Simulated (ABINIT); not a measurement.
Run report: C, effective mass calculation (part 1 of 2)

C (R-3m, 4 atoms in the cell), computed with Kohn-Sham DFT of a periodic cell, LDA, JTH PAW LDA v2.0, no spin polarisation (ABINIT 10.8.3).

The structure derives from a Materials Project entry. Some settings of this run were made unusual or wrong on purpose. The geometry was changed: volume scaled by 1.08.

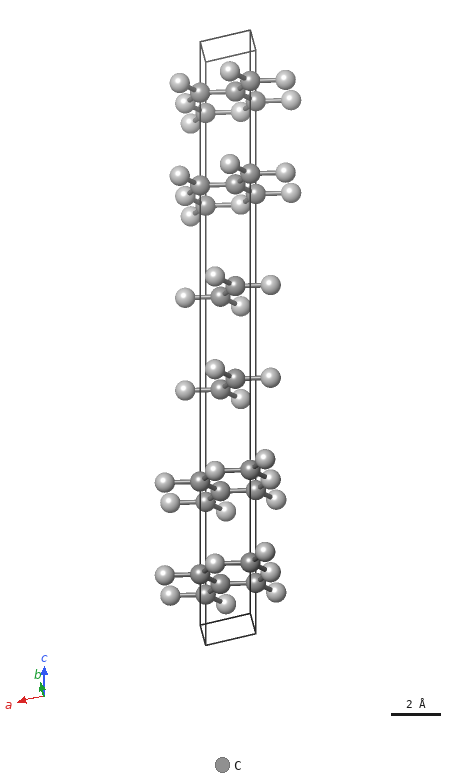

*The input geometry (ball-and-stick view of the cell 3 times as large as that of the calculation, set on its symmetry axes, seen at an oblique angle; neighbours outside the cell are drawn fainter). An atom can appear more than once, as a periodic image.*

The input
```
# Datasets
ndtset 3

# Pseudopotentials
pp_dirpath "./"
pseudos "C.LDA_PW-JTH.xml"

# Structure
acell 3*1.0 Angstrom
rprim
     1.2652331907     0.7304827233     8.4978435599
    -1.2652331907     0.7304827233     8.4978435599
     0.0000000000    -1.4609654464     8.4978435599
ntypat 1
znucl 6
natom 4
typat 1 1 1 1
chkprim 0
chksymtnons 0
tolsym 1.0e-6
xred
   0.0871730800   0.0871730800   0.0871730800
   0.7538500600   0.7538500600   0.7538500600
   0.2461499400   0.2461499400   0.2461499400
   0.9128269200   0.9128269200   0.9128269200

# Plane-wave basis
ecut 19.0
pawecutdg 38.0
pawovlp 30

# Exchange and correlation
ixc 7

# Bands and occupations
occopt 1

# SCF cycle
nstep 60
diemac 6.0

# Output
iomode 3
prteig 0
prtebands 0

# Dataset 1: ground state
kptopt1 1
ngkpt1 8 8 8
nshiftk1 1
shiftk1 0.0 0.0 0.0
nband1 8
tolvrs1 1.0e-11
prtden1 1
prtwf1 0

# Datasets 2 and 3: the band edges
kptopt2 0
nkpt2 1
kpt2
  -1/3 1/3 0.0
istwfk2 1*1
nband2 14
getden2 1
kptopt3 0
nkpt3 1
kpt3
  -1/3 1/3 0.0
istwfk3 1*1
nband3 14
getden3 1

# Dataset 2: bands at fixed density
iscf2 -2
nbdbuf2 2
tolwfr2 1.0e-20
nstep2 200

# Dataset 3: effective masses
iscf3 -3
getwfk3 2
rfelfd3 2
rfdir3 1 0 0
nqpt3 1
qpt3 0.0 0.0 0.0
tolwfr3 1.0e-20
nbdbuf3 2
nstep3 200
efmas3 1
efmas_bands3 8 9
efmas_calc_dirs3 1
efmas_n_dirs3 5
efmas_dirs3
  1 0 0
  0 1 0
  0 0 1
  1 1 0
  1 1 1
efmas_ntheta3 100
prtwf3 0
prtden3 0
prtpot3 0
```

Hardware: 1 thread of AMD EPYC (Zen 3), 32 GiB of memory available, shared host.

Launch command:
```bash
abinit run.abi > log 2>&1
```

Log
```
.Version 10.8.3 of ABINIT
 DATASET    1 : space group R-3 m (#166); Bravais hR (rhombohedral)
================================================================================
 Values of the parameters that define the memory need for DATASET  1.
     intxc =       0    ionmov =       0      iscf =      17    lmnmax =       8
     lnmax =       4     mgfft =      64  mpssoang =       2    mqgrid =    3001
     natom =       4  nloc_mem =       2    nspden =       1   nspinor =       1
    nsppol =       1      nsym =      12    n1xccc =       1    ntypat =       1
    occopt =       1   xclevel =       1
       mpw =        1276          nfft =      262144          nkpt =          65
 PAW method is used; the additional fine FFT grid is defined by:
   mgfftf=        96    nfftf =    884736
================================================================================
================================================================================

 DATASET    2 : space group R-3 m (#166); Bravais hR (rhombohedral)
================================================================================
 Values of the parameters that define the memory need for DATASET  2.
     intxc =       0    ionmov =       0      iscf =      -2    lmnmax =       8
     lnmax =       4     mgfft =      64  mpssoang =       2    mqgrid =    3001
     natom =       4  nloc_mem =       2    nspden =       1   nspinor =       1
    nsppol =       1      nsym =      12    n1xccc =       1    ntypat =       1
    occopt =       1   xclevel =       1
       mpw =        1245          nfft =      262144          nkpt =           1
 PAW method is used; the additional fine FFT grid is defined by:
   mgfftf=        96    nfftf =    884736
================================================================================
================================================================================

 DATASET    3 : space group R-3 m (#166); Bravais hR (rhombohedral)
================================================================================
 Values of the parameters that define the memory need for DATASET  3 (RF).
     intxc =       0      iscf =      -3    lmnmax =       8     lnmax =       4
     mgfft =      64  mpssoang =       2    mqgrid =    3001     natom =       4
  nloc_mem =       2    nspden =       1   nspinor =       1    nsppol =       1
      nsym =      12    n1xccc =       1    ntypat =       1    occopt =       1
   xclevel =       1
      nfft =      262144          nkpt =           1
================================================================================
================================================================================

--------------------------------------------------------------------------------
------------- Echo of variables that govern the present computation ------------
--------------------------------------------------------------------------------
 -outvars: echo values of preprocessed input variables --------
            acell      1.8897261259E+00  1.8897261259E+00  1.8897261259E+00 Bohr
              amu      1.20110000E+01
          chkprim           0
      chksymtnons           0
           diemac      6.00000000E+00
             ecut      1.90000000E+01 Hartree
           getden1          0
           getden2          1
           getden3          1
           getwfk1          0
           getwfk2          0
           getwfk3          2
             iscf1         17
             iscf2         -2
             iscf3         -3
              ixc           7
           jdtset        1    2    3
                       outvar_i_n : Printing only first  50 k-points.
           kptopt1          1
           kptopt2          0
           kptopt3          0
         kptrlatt        8    0    0      0    8    0      0    0    8
          kptrlen1     3.82551075E+01
          kptrlen2     3.00000000E+01
          kptrlen3     3.00000000E+01
            natom           4
            nband1          8
            nband2         14
            nband3         14
           nbdbuf1          0
           nbdbuf2          2
           nbdbuf3          2
           ndtset           3
            ngfft          64      64      64
          ngfftdg          96      96      96
             nkpt1         65
             nkpt2          1
             nkpt3          1
             nqpt1          0
             nqpt2          0
             nqpt3          1
            nstep1         60
            nstep2        200
            nstep3        200
             nsym          12
           ntypat           1
        optdriver1          0
        optdriver2          0
        optdriver3          1
        pawecutdg      3.80000000E+01 Hartree
          pawovlp      3.0000000000E+01
           prtden1          1
           prtden2          1
           prtden3          0
        prtebands           0
           prteig           0
            prtwf1          0
            prtwf2          1
            prtwf3          0
            rfdir1          1       1       1
            rfdir2          1       1       1
            rfdir3          1       0       0
           rfelfd1          0
           rfelfd2          0
           rfelfd3          2
            rprim      1.2652331907E+00  7.3048272330E-01  8.4978435599E+00
                      -1.2652331907E+00  7.3048272330E-01  8.4978435599E+00
                       0.0000000000E+00 -1.4609654464E+00  8.4978435599E+00
           shiftk1     0.00000000E+00  0.00000000E+00  0.00000000E+00
           shiftk2     5.00000000E-01  5.00000000E-01  5.00000000E-01
           shiftk3     5.00000000E-01  5.00000000E-01  5.00000000E-01
          spgroup         166
           tolsym      1.00000000E-06
           tolvrs1     1.00000000E-11
           tolvrs2     0.00000000E+00
           tolvrs3     0.00000000E+00
           tolwfr1     0.00000000E+00
           tolwfr2     1.00000000E-20
           tolwfr3     1.00000000E-20
            typat      1  1  1  1
           useylm           1
                       outvars : Printing only first  50 k-points.
           xangst     -4.4477427890E-18  1.7434613566E-11  2.2223495894E+00
                      -2.0311637799E-17  1.5076991637E-10  1.9218299633E+01
                      -2.6565195337E-18  4.9230054281E-11  6.2752310472E+00
                      -1.6826761502E-16  1.8256541025E-10  2.3271181090E+01
            xcart     -8.4050157498E-18  3.2946644750E-11  4.1996320800E+00
                      -3.8383432609E-17  2.8491384996E-10  3.6317322911E+01
                      -5.0200943669E-18  9.3031319755E-11  1.1858468056E+01
                      -3.1797970825E-16  3.4499862543E-10  4.3976158887E+01
             xred      8.7173080000E-02  8.7173080000E-02  8.7173080000E-02
                       7.5385006000E-01  7.5385006000E-01  7.5385006000E-01
                       2.4614994000E-01  2.4614994000E-01  2.4614994000E-01
                       9.1282692000E-01  9.1282692000E-01  9.1282692000E-01
            znucl        6.00000

================================================================================

 chkinp: Checking input parameters for consistency, jdtset=   1.

 chkinp: Checking input parameters for consistency, jdtset=   2.

 chkinp: Checking input parameters for consistency, jdtset=   3.

================================================================================
== DATASET  1 ==================================================================

--- !DatasetInfo
iteration_state: {dtset: 1, }
dimensions: {natom: 4, nkpt: 65, mband: 8, nsppol: 1, nspinor: 1, nspden: 1, mpw: 1276, }
cutoff_energies: {ecut:  19.0, pawecutdg:  38.0, }
electrons: {nelect:   1.60000000E+01, charge:   0.00000000E+00, occopt:   1.00000000E+00, tsmear:   1.00000000E-02, }
meta: {optdriver: 0, ionmov: 0, optcell: 0, iscf: 17, paral_kgb: 0, }
...

 Exchange-correlation functional for the present dataset will be:
  LDA: Perdew-Wang 92 LSD fit to Ceperley-Alder data - ixc=7
  J.P.Perdew and Y.Wang, PRB 45, 13244 (1992)

 Real(R)+Recip(G) space primitive vectors, cartesian coordinates (Bohr,Bohr^-1):
 R(1)=  2.3909442  1.3804123 16.0585970  G(1)=  0.2091224  0.1207369  0.0207573
 R(2)= -2.3909442  1.3804123 16.0585970  G(2)= -0.2091224  0.1207369  0.0207573
 R(3)=  0.0000000 -2.7608246 16.0585970  G(3)=  0.0000000 -0.2414738  0.0207573
 Unit cell volume ucvol=  3.1800731E+02 bohr^3
 Angles (23,13,12)=  1.68756378E+01  1.68756378E+01  1.68756378E+01 degrees

 Coarse grid specifications (used for wave-functions):

 getcut: wavevector=  0.0000  0.0000  0.0000  ngfft=  64  64  64
         ecut(hartree)=     19.000   => boxcut(ratio)=   2.00395

 Fine grid specifications (used for densities):

 getcut: wavevector=  0.0000  0.0000  0.0000  ngfft=  96  96  96
         ecut(hartree)=     38.000   => boxcut(ratio)=   2.12319

--- Pseudopotential description ------------------------------------------------
- pspini: atom type   1  psp file is ./C.LDA_PW-JTH.xml
 Pseudopotential format is: paw10
 basis_size (lnmax)=  4 (lmn_size=  8), orbitals=   0   0   1   1
 Spheres core radius: rc_sph= 1.50736703
 Shapefunction is SIN type: shapef(r)=[sin(pi*r/rshp)/(pi*r/rshp)]**2
 Radius for shape functions =  1.30052589
 Compensation charge density is not taken into account in XC energy/potential

   2.81728342E+02                                ecore*ucvol(ha*bohr**3)
--------------------------------------------------------------------------------

================================================================================

--- !BeginCycle
iteration_state: {dtset: 1, }
solver: {iscf: 17, nstep: 60, nline: 4, wfoptalg: 10, }
tolerances: {tolvrs: 1.00E-11, }
...

     iter   Etot(hartree)      deltaE(h)  residm     nres2
 ETOT  1  -23.064925681367    -2.306E+01 7.167E-02 2.055E+02
 ETOT  2  -23.045447865388     1.948E-02 1.216E-04 1.648E+01
 ETOT  3  -23.039363933903     6.084E-03 5.010E-05 9.429E-01
 ETOT  4  -23.039258193344     1.057E-04 1.641E-05 3.501E-01
 ETOT  5  -23.039207539237     5.065E-05 3.522E-06 2.166E-02
 ETOT  6  -23.039220154077    -1.261E-05 8.656E-08 9.363E-04
 ETOT  7  -23.039221653391    -1.499E-06 3.552E-08 4.604E-05
 ETOT  8  -23.039221707122    -5.373E-08 6.283E-10 3.597E-06
 ETOT  9  -23.039221710683    -3.561E-09 3.684E-10 4.178E-07
 ETOT 10  -23.039221710839    -1.554E-10 1.537E-11 8.831E-09
 ETOT 11  -23.039221710846    -7.880E-12 3.761E-13 1.612E-09
 ETOT 12  -23.039221710846     7.105E-15 1.193E-14 2.421E-10
 ETOT 13  -23.039221710845     1.140E-12 7.418E-15 2.524E-12

 At SCF step   13       nres2   =  2.52E-12 < tolvrs=  1.00E-11 =>converged.

 Cartesian components of stress tensor (hartree/bohr^3)
  sigma(1 1)=  1.03928420E-03  sigma(3 2)= -3.00092858E-14
  sigma(2 2)=  1.03928420E-03  sigma(3 1)=  0.00000000E+00
  sigma(3 3)=  2.49961072E-05  sigma(2 1)=  0.00000000E+00

--- !ResultsGS
iteration_state: {dtset: 1, }
comment   : Summary of ground state results
lattice_vectors:
- [  2.3909442,   1.3804123,  16.0585970, ]
- [ -2.3909442,   1.3804123,  16.0585970, ]
- [  0.0000000,  -2.7608246,  16.0585970, ]
lattice_lengths: [  16.29419,   16.29419,   16.29419, ]
lattice_angles: [ 16.876,  16.876,  16.876, ] # degrees, (23, 13, 12)
lattice_volume:   3.1800731E+02
convergence: {deltae:  1.140E-12, res2:  2.524E-12, residm:  7.418E-15, diffor: null, }
etotal    :  -2.30392217E+01
entropy   :   0.00000000E+00
fermie    :   5.69361770E-02
cartesian_stress_tensor: # hartree/bohr^3
- [  1.03928420E-03,   0.00000000E+00,   0.00000000E+00, ]
- [  0.00000000E+00,   1.03928420E-03,  -3.00092858E-14, ]
- [  0.00000000E+00,  -3.00092858E-14,   2.49961072E-05, ]
pressure_GPa:  -2.0630E+01
xred      :
- [  8.7173E-02,   8.7173E-02,   8.7173E-02,  C]
- [  7.5385E-01,   7.5385E-01,   7.5385E-01,  C]
- [  2.4615E-01,   2.4615E-01,   2.4615E-01,  C]
- [  9.1283E-01,   9.1283E-01,   9.1283E-01,  C]
cartesian_forces: # hartree/bohr
- [ -1.12875776E-19,   3.73468772E-20,   1.36357472E-04, ]
- [  9.88378776E-22,  -1.28179759E-20,  -3.31921517E-05, ]
- [ -9.88378776E-22,   1.28179759E-20,   3.31921517E-05, ]
- [  1.12875776E-19,  -3.73468772E-20,  -1.36357472E-04, ]
force_length_stats: {min:   3.31921517E-05, max:   1.36357472E-04, mean:   8.47748118E-05, }
...

 Integrated electronic density in atomic spheres:
 ------------------------------------------------
 Atom  Sphere_radius  Integrated_density
    1        1.50737          2.63000500
    2        1.50737          2.63065429
    3        1.50737          2.63065429
    4        1.50737          2.63000500

================================================================================

 ----iterations are completed or convergence reached----
```

Timing: the ABINIT run behind this (4 atoms in its input) took 2.4 min on one thread of AMD EPYC 7R43 (Zen 3). The machine was shared with other jobs.
